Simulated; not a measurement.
# Geometry relaxation of C8HO (part 1 of 3)

C8HO (slab, 10 atoms in the cell), computed with DFT PBEsol, scalar-relativistic, plane waves, PAW, spin-polarised.

The structure derives from an entry of the Crystallography Open Database. The input holds or restrains some coordinates. Forces given for the steps count only the free coordinates. It belongs to a series of runs on one base structure; here: OH put at a top C site.

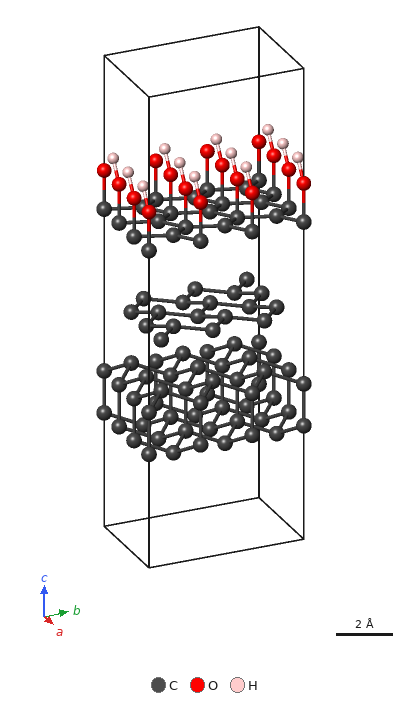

**Figure 1.** The starting structure (ball-and-stick view of the 3 × 3 repeat of the cell, with the vacuum cut short, seen slightly off an axis). An atom can appear more than once, as a periodic image.

## Input file
```yaml
crystal:
  lattice:
    - [2.5129226041, 0.0, 0.0]
    - [-1.2564613021, 2.1762548129, 0.0]
    - [0.0, 0.0, 26.5483263218]
  atoms:
    - { symbol: C, position: [0.3333333333, 0.6666666667, 0.3201708423] }
    - { symbol: C, position: [0.0, 0.0, 0.3394921423] }
    - { symbol: C, position: [0.0, 0.0, 0.3974560424] }
    - { symbol: C, position: [0.6666666667, 0.3333333333, 0.4167773425] }
    - { symbol: C, position: [0.6666666667, 0.3333333333, 0.4873192521] }
    - { symbol: C, position: [0.3333333333, 0.6666666667, 0.4951332015] }
    - { symbol: C, position: [0.3333333333, 0.6666666667, 0.6213726024] }
    - { symbol: C, position: [0.0, 0.0, 0.6214549101] }
    - { symbol: O, position: [0.0, 0.0, 0.6749422743], spin: 1.0 }
    - { symbol: H, position: [-0.1809444542, -0.0625131247, 0.7080893733] }
basis:
  ecutwfc: 420
kpoints:
  mp_grid: { grid: [12, 12, 1] }
hamiltonian:
  xc: pbesol
scf:
  occupations: { method: gaussian, width: 0.05 }
output:
  forces: true
  eigenvalues: true
  populations: true
  write_density: true
  write_potential: true
  elf: true
  volumetric_format: npy
magnetization:
  spin_polarized: true
relax:
  adjacent_minimum: "off"
  f_tol: 0.03
  max_steps: 70
  constraints: [{ sites: [0, 1, 2, 3] }]
efield:
  axis: 3
  dipole_correction: true
  ramp_width: 0.04
```

Machine: 2 threads of Arm Neoverse V1, 24 GiB of memory available, shared host.

Run as:
```bash
dft run input.yaml --threads 2 --pin off --max-ram 5120MiB --backend cpu --events-out ev --progress --plain --runs-dir out
```

## What the program printed
```
Engine: dft, aarch64-unknown-linux-gnu
Pseudopotentials: kind: paw
Pseudopotential: C, paw, valence charge 4, recommended cutoff 420 eV (normal), C.paw
Pseudopotential: O, paw, valence charge 6, recommended cutoff 420 eV (normal), O.paw
Pseudopotential: H, paw, valence charge 1, recommended cutoff 420 eV (normal), H.paw
Functional definition: PBEsol
  exchange = pbesol_x
  correlation = pbesol_c
Crystal: 10 atoms, lattice volume = 145.186 Å³
Basis set: ecut = 420 eV, 2855 PW (Γ), exchange–correlation on 36×36×360 points (8 copies of the dense FFT grid, shifted against one another)
Bands: 30, of which v1, the nominal top of the filled ones, is band 20 counted from 1 (19 counted from 0)
Symmetry: 1 space group operations
k-points: 74 of 144 (time reversal used)
Non-local potential: C, projectors of the file, l = 0: 2, l = 1: 2, l = 2: 1
Non-local potential: O, projectors of the file, l = 0: 2, l = 1: 2, l = 2: 1
Non-local potential: H, projectors of the file, l = 0: 2, l = 1: 1
PAW form: soft (Blöchl's): semilocal exchange-correlation on the pseudo side does not see the compensation charge
PAW frozen core: C, regenerated for the run's functional, and the local potential with it (the file was generated under x = pbe(κ = 0.804, μ = 0.2195149727645171), c = pbe(β = 0.06672455060314922))
PAW frozen core: O, regenerated for the run's functional, and the local potential with it (the file was generated under x = pbe(κ = 0.804, μ = 0.2195149727645171), c = pbe(β = 0.06672455060314922))
PAW one-centre angular grid: C, 110 points (default); XC on 64 Gauss nodes
PAW one-centre angular grid: O, 110 points (default); XC on 64 Gauss nodes
PAW one-centre angular grid: H, 110 points (default); XC on 64 Gauss nodes
Starting moments: Σ|m| = 1 μB on 1 of 10 sites
Initial wavefunctions: pseudopotential atomic-orbital guess
Functional: x = pbesol(κ = 0.804, μ = 0.12345679012345678), c = pbesol(β = 0.046)
SCF iter   1: F=—  HF=-2543.610423 eV  |F-HF|=—  |Δ(HF+E_count)|=         —  Δρ=5.82e-2 (↑4.35e-2 ↓5.82e-2)  dr2=2.77e1  dr2_m=5.60e-1  M=0.304 μB ∫|m|=0.362 μB  β_m=0.30  ethr=3.10e-3  p=0.000 e·Å  D=8.67e-7 V/Å  ΔV_dip=-0.00 eV  dr2_dipole=1.19e1  V_vac-E_F(+/−)=7.97/7.97 eV  ⟨swp⟩=8.1  Hψ=25346  notcnv=0  defer=203
efield: sawtooth ramp at fractional position 0.9941 (placed from the atoms, in the widest stretch of the axis that holds none; the zero of the levels goes with the place), width 0.0400; the density the first Hamiltonian is built on has a dipole p = 0.000 e·Å; the dipole correction subtracts the counter field D = 8.67e-7 V/Å, which shifts the + side's vacuum level by -0.00 eV against the − side's; the planar-averaged density in the ramp window peaks in size at 6.3e-7 e/Å³
preconditioner: auto → LDOS  [metal: Δε(μ)=0.004 eV  Ē_g=16.408 eV  σ=0.050 eV  W_gap=0.05  n_scr=18 (ndim 8)  ℏωp=19.2 eV  f_vac=0.504  D(μ)=4.40/eV (n_scr^D=18)]
spin=Collinear: LDOS preconditioning applied to the charge; magnetization (m = ρ↑ − ρ↓) channel mixes plain (no charge-response kernel on spin).
SCF iter   2: F=—  HF=-2541.679616 eV  |F-HF|=—  |Δ(HF+E_count)|=    1.93e0  Δρ=4.02e-2 (↑3.00e-2 ↓4.02e-2)  dr2=1.55e1  dr2_m=3.13e-1  M=0.283 μB ∫|m|=0.325 μB  β_m=0.30  ethr=3.10e-3  p=0.068 e·Å  D=8.44e-2 V/Å  ΔV_dip=-2.24 eV  dr2_dipole=6.74e0  V_vac-E_F(+/−)=5.44/7.69 eV  ⟨swp⟩=3.4  Hψ=9555  notcnv=0  defer=648  κ⁻¹=1.0e0(r=1)
SCF iter   3: F=—  HF=-2540.893408 eV  |F-HF|=—  |Δ(HF+E_count)|=   7.86e-1  Δρ=2.17e-2 (↑2.17e-2 ↓1.58e-2)  dr2=2.04e1  dr2_m=1.89e-1  M=0.220 μB ∫|m|=0.260 μB  β_m=0.30  ethr=3.10e-3  p=0.240 e·Å  D=2.99e-1 V/Å  ΔV_dip=-7.93 eV  dr2_dipole=2.54e1  V_vac-E_F(+/−)=-0.96/6.97 eV  ⟨swp⟩=7.5  Hψ=16772  notcnv=0  defer=744  κ⁻¹=5.0e-3(r=2)
SCF iter   4: F=—  HF=-2540.588425 eV  |F-HF|=—  |Δ(HF+E_count)|=   3.05e-1  Δρ=1.60e-2 (↑1.60e-2 ↓1.30e-2)  dr2=1.03e1  dr2_m=1.11e-1  M=0.183 μB ∫|m|=0.259 μB  β_m=0.30  ethr=3.10e-3  p=0.227 e·Å  D=2.83e-1 V/Å  ΔV_dip=-7.52 eV  dr2_dipole=1.23e1  V_vac-E_F(+/−)=-0.47/7.05 eV  ⟨swp⟩=3.8  Hψ=7378  notcnv=0  defer=673  κ⁻¹=9.9e-4(r=3)
SCF iter   5: F=—  HF=-2540.305768 eV  |F-HF|=—  |Δ(HF+E_count)|=   2.83e-1  Δρ=1.01e-2 (↑8.70e-3 ↓1.01e-2)  dr2=1.93e0  dr2_m=6.53e-2  M=0.218 μB ∫|m|=0.306 μB  β_m=0.30  ethr=3.10e-3  p=0.209 e·Å  D=2.60e-1 V/Å  ΔV_dip=-6.91 eV  dr2_dipole=1.85e0  V_vac-E_F(+/−)=0.13/7.02 eV  ⟨swp⟩=3.8  Hψ=5414  notcnv=0  defer=660  κ⁻¹=4.9e-4(r=4)
SCF iter   6: F=—  HF=-2540.297564 eV  |F-HF|=—  |Δ(HF+E_count)|=   8.20e-3  Δρ=7.86e-3 (↑5.29e-3 ↓7.86e-3)  dr2=1.61e0  dr2_m=4.14e-2  M=0.256 μB ∫|m|=0.366 μB  β_m=0.30  ethr=3.10e-3  p=0.225 e·Å  D=2.80e-1 V/Å  ΔV_dip=-7.43 eV  dr2_dipole=2.04e0  V_vac-E_F(+/−)=-0.57/6.82 eV  ⟨swp⟩=2.6  Hψ=5437  notcnv=0  defer=682  κ⁻¹=2.4e-4(r=5)
SCF iter   7: F=—  HF=-2540.315089 eV  |F-HF|=—  |Δ(HF+E_count)|=   1.75e-2  Δρ=6.70e-3 (↑4.29e-3 ↓6.70e-3)  dr2=1.54e0  dr2_m=3.17e-2  M=0.301 μB ∫|m|=0.436 μB  β_m=0.30  ethr=3.10e-3  p=0.233 e·Å  D=2.90e-1 V/Å  ΔV_dip=-7.71 eV  dr2_dipole=2.28e0  V_vac-E_F(+/−)=-1.05/6.61 eV  ⟨swp⟩=3.0  Hψ=5000  notcnv=0  defer=670  κ⁻¹=6.2e-6(r=6)
SCF iter   8: F=—  HF=-2540.314103 eV  |F-HF|=—  |Δ(HF+E_count)|=   9.86e-4  Δρ=5.98e-3 (↑4.68e-3 ↓5.98e-3)  dr2=1.17e0  dr2_m=3.23e-2  M=0.347 μB ∫|m|=0.527 μB  β_m=0.30  ethr=3.10e-3  p=0.226 e·Å  D=2.82e-1 V/Å  ΔV_dip=-7.48 eV  dr2_dipole=1.62e0  V_vac-E_F(+/−)=-0.87/6.55 eV  ⟨swp⟩=2.0  Hψ=4523  notcnv=0  defer=667  κ⁻¹=5.8e-6(r=7)
SCF iter   9: F=—  HF=-2540.319843 eV  |F-HF|=—  |Δ(HF+E_count)|=   5.74e-3  Δρ=5.71e-3 (↑5.36e-3 ↓5.71e-3)  dr2=1.02e0  dr2_m=3.58e-2  M=0.394 μB ∫|m|=0.623 μB  β_m=1.20  ethr=2.99e-3  p=0.221 e·Å  D=2.75e-1 V/Å  ΔV_dip=-7.30 eV  dr2_dipole=1.30e0  V_vac-E_F(+/−)=-0.74/6.48 eV  ⟨swp⟩=1.9  Hψ=4521  notcnv=0  defer=673
Mixer restart at iter 9: flushing history
spin-set hold released at iteration 9 (site moments contracting): the magnetisation degrees of freedom join the quasi-Newton model from the next iteration; the mixer history was flushed
SCF iter  10: F=—  HF=-2540.349169 eV  |F-HF|=—  |Δ(HF+E_count)|=   2.93e-2  Δρ=5.03e-3 (↑5.03e-3 ↓4.30e-3)  dr2=1.47e-1  dr2_m=2.70e-2  M=0.566 μB ∫|m|=0.949 μB  β_m=0.53  ethr=2.61e-3  p=0.204 e·Å  D=2.54e-1 V/Å  ΔV_dip=-6.74 eV  dr2_dipole=1.75e-1  V_vac-E_F(+/−)=-0.23/6.45 eV  ⟨swp⟩=3.1  Hψ=5179  notcnv=0  defer=680
density mixer auto → msr1: a metal under ldos (density of states about μ 1.03 of a free-electron gas's, 18 screened modes)
SCF iter  11: F=—  HF=-2540.442056 eV  |F-HF|=—  |Δ(HF+E_count)|=   9.29e-2  Δρ=2.33e-3 (↑2.33e-3 ↓2.19e-3)  dr2=3.24e-1  dr2_m=5.12e-3  M=0.629 μB ∫|m|=1.229 μB  β_m=0.36  ethr=3.76e-4  p=0.224 e·Å  D=2.80e-1 V/Å  ΔV_dip=-7.42 eV  dr2_dipole=4.82e-1  V_vac-E_F(+/−)=-1.12/6.27 eV  ⟨swp⟩=5.1  Hψ=8988  notcnv=0  defer=717  recentre
SCF iter  12: F=—  HF=-2540.426485 eV  |F-HF|=—  |Δ(HF+E_count)|=   1.56e-2  Δρ=3.10e-3 (↑3.10e-3 ↓2.17e-3)  dr2=1.59e-1  dr2_m=8.39e-3  M=0.655 μB ∫|m|=1.315 μB  β_m=0.73  ethr=3.76e-4  p=0.207 e·Å  D=2.58e-1 V/Å  ΔV_dip=-6.85 eV  dr2_dipole=2.34e-1  V_vac-E_F(+/−)=-0.62/6.20 eV  ⟨swp⟩=3.7  Hψ=5557  notcnv=0  defer=759
SCF iter  13: F=—  HF=-2540.440085 eV  |F-HF|=—  |Δ(HF+E_count)|=   1.36e-2  Δρ=2.13e-3 (↑2.13e-3 ↓1.63e-3)  dr2=1.63e-1  dr2_m=3.98e-3  M=0.629 μB ∫|m|=1.377 μB  β_m=0.61  ethr=3.76e-4  p=0.209 e·Å  D=2.60e-1 V/Å  ΔV_dip=-6.90 eV  dr2_dipole=2.33e-1  V_vac-E_F(+/−)=-0.87/6.00 eV  ⟨swp⟩=3.3  Hψ=4910  notcnv=0  defer=747
SCF iter  14: F=—  HF=-2540.419511 eV  |F-HF|=—  |Δ(HF+E_count)|=   2.06e-2  Δρ=1.74e-3 (↑1.74e-3 ↓8.29e-4)  dr2=3.71e-2  dr2_m=1.88e-3  M=0.606 μB ∫|m|=1.445 μB  β_m=0.81  ethr=3.76e-4  p=0.167 e·Å  D=2.08e-1 V/Å  ΔV_dip=-5.52 eV  dr2_dipole=6.43e-3  V_vac-E_F(+/−)=0.30/5.78 eV  ⟨swp⟩=4.8  Hψ=5844  notcnv=0  defer=755
SCF iter  15: F=—  HF=-2540.398946 eV  |F-HF|=—  |Δ(HF+E_count)|=   2.06e-2  Δρ=2.63e-3 (↑2.63e-3 ↓1.13e-3)  dr2=4.20e-2  dr2_m=4.48e-3  M=0.614 μB ∫|m|=1.485 μB  β_m=0.79  ethr=9.52e-5  p=0.095 e·Å  D=1.19e-1 V/Å  ΔV_dip=-3.15 eV  dr2_dipole=2.09e-2  V_vac-E_F(+/−)=2.66/5.80 eV  ⟨swp⟩=5.5  Hψ=8278  notcnv=0  defer=827
SCF iter  16: F=—  HF=-2540.405313 eV  |F-HF|=—  |Δ(HF+E_count)|=   6.37e-3  Δρ=2.36e-3 (↑2.36e-3 ↓1.15e-3)  dr2=3.31e-2  dr2_m=3.90e-3  M=0.630 μB ∫|m|=1.551 μB  β_m=0.89  ethr=9.52e-5  p=0.064 e·Å  D=8.04e-2 V/Å  ΔV_dip=-2.13 eV  dr2_dipole=3.28e-2  V_vac-E_F(+/−)=3.68/5.81 eV  ⟨swp⟩=3.8  Hψ=5339  notcnv=0  defer=811
SCF iter  17: F=—  HF=-2540.412388 eV  |F-HF|=—  |Δ(HF+E_count)|=   7.07e-3  Δρ=7.57e-4 (↑7.57e-4 ↓2.74e-4)  dr2=5.07e-3  dr2_m=2.36e-4  M=0.646 μB ∫|m|=1.632 μB  β_m=0.95  ethr=8.50e-5  p=0.089 e·Å  D=1.11e-1 V/Å  ΔV_dip=-2.96 eV  dr2_dipole=3.33e-3  V_vac-E_F(+/−)=2.82/5.78 eV  ⟨swp⟩=3.9  Hψ=5930  notcnv=0  defer=812
SCF iter  18: F=—  HF=-2540.413309 eV  |F-HF|=—  |Δ(HF+E_count)|=   9.21e-4  Δρ=3.21e-4 (↑3.21e-4 ↓2.29e-4)  dr2=2.48e-3  dr2_m=2.14e-5  M=0.661 μB ∫|m|=1.694 μB  β_m=0.97  ethr=1.30e-5  p=0.085 e·Å  D=1.07e-1 V/Å  ΔV_dip=-2.83 eV  dr2_dipole=1.97e-3  V_vac-E_F(+/−)=2.98/5.81 eV  ⟨swp⟩=3.5  Hψ=7820  notcnv=0  defer=815
SCF iter  19: F=—  HF=-2540.412748 eV  |F-HF|=—  |Δ(HF+E_count)|=   5.61e-4  Δρ=1.61e-4 (↑1.61e-4 ↓8.70e-5)  dr2=8.18e-4  dr2_m=9.54e-6  M=0.663 μB ∫|m|=1.701 μB  β_m=0.99  ethr=6.36e-6  p=0.095 e·Å  D=1.18e-1 V/Å  ΔV_dip=-3.14 eV  dr2_dipole=8.80e-4  V_vac-E_F(+/−)=2.67/5.82 eV  ⟨swp⟩=2.4  Hψ=5234  notcnv=0  defer=815
SCF iter  20: F=—  HF=-2540.412761 eV  |F-HF|=—  |Δ(HF+E_count)|=   1.37e-5  Δρ=4.64e-5 (↑4.64e-5 ↓3.83e-5)  dr2=1.80e-4  dr2_m=6.10e-7  M=0.662 μB ∫|m|=1.694 μB  β_m=0.98  ethr=2.10e-6  p=0.103 e·Å  D=1.29e-1 V/Å  ΔV_dip=-3.41 eV  dr2_dipole=1.53e-4  V_vac-E_F(+/−)=2.40/5.81 eV  ⟨swp⟩=2.9  Hψ=5126  notcnv=0  defer=812
SCF iter  21: F=—  HF=-2540.412751 eV  |F-HF|=—  |Δ(HF+E_count)|=   1.04e-5  Δρ=4.70e-5 (↑3.25e-5 ↓4.70e-5)  dr2=3.96e-5  dr2_m=1.92e-6  M=0.660 μB ∫|m|=1.689 μB  β_m=0.99  ethr=4.62e-7  p=0.106 e·Å  D=1.32e-1 V/Å  ΔV_dip=-3.50 eV  dr2_dipole=3.83e-5  V_vac-E_F(+/−)=2.31/5.81 eV  ⟨swp⟩=2.3  Hψ=5041  notcnv=0  defer=810
SCF iter  22: F=—  HF=-2540.412755 eV  |F-HF|=—  |Δ(HF+E_count)|=   3.77e-6  Δρ=4.92e-5 (↑4.92e-5 ↓2.69e-5)  dr2=6.69e-6  dr2_m=1.59e-6  M=0.659 μB ∫|m|=1.691 μB  β_m=1.00  ethr=5.77e-8  p=0.107 e·Å  D=1.33e-1 V/Å  ΔV_dip=-3.54 eV  dr2_dipole=3.84e-7  V_vac-E_F(+/−)=2.27/5.81 eV  ⟨swp⟩=26.6  Hψ=55001  notcnv=0
SCF iter  23: F=-2540.412756 eV  HF=-2540.412757 eV  |F-HF|=1.12e-6  |Δ(HF+E_count)|=   2.81e-6  Δρ=1.74e-5 (↑1.74e-5 ↓1.08e-5)  dr2=1.58e-6  dr2_m=1.69e-7  M=0.660 μB ∫|m|=1.695 μB  ethr=1.71e-8  p=0.107 e·Å  D=1.34e-1 V/Å  ΔV_dip=-3.55 eV  dr2_dipole=5.86e-8  V_vac-E_F(+/−)=2.26/5.81 eV  ⟨swp⟩=15.1  Hψ=40328  notcnv=0
SCF 1 converged in 23 iterations: F = -2540.412756 eV  dr2 = 1.58e-6
  greatest PAW one-centre occupation: 0.874 electrons in one spin orbital (limit 2), on the O atom at site 8 (counted from 0), in its partial waves of l = 0
relax step   1: F+E_penalty+E_count = -2540.41275637 eV  Δ(F+E_penalty+E_count) = +0.000e0 eV  max|allowed force component| = 7.497e0 eV/Å  Δτ_max = 0.0000 Å  (23 SCF iters, dr2 threshold 2.25e-5 eV, accepted)
Initial density: handed on by an earlier stage of this run
Starting moments: Σ|m| = 1 μB on 1 of 10 sites; this step starts from the density that it was given
Initial wavefunctions: those handed on with the density
```

Time and hardware: the PBEsol relaxation behind this (10 atoms in its input) took 20 min on 2 threads of Arm Neoverse V1. The machine was shared, so the time is rough. The program was a development build.
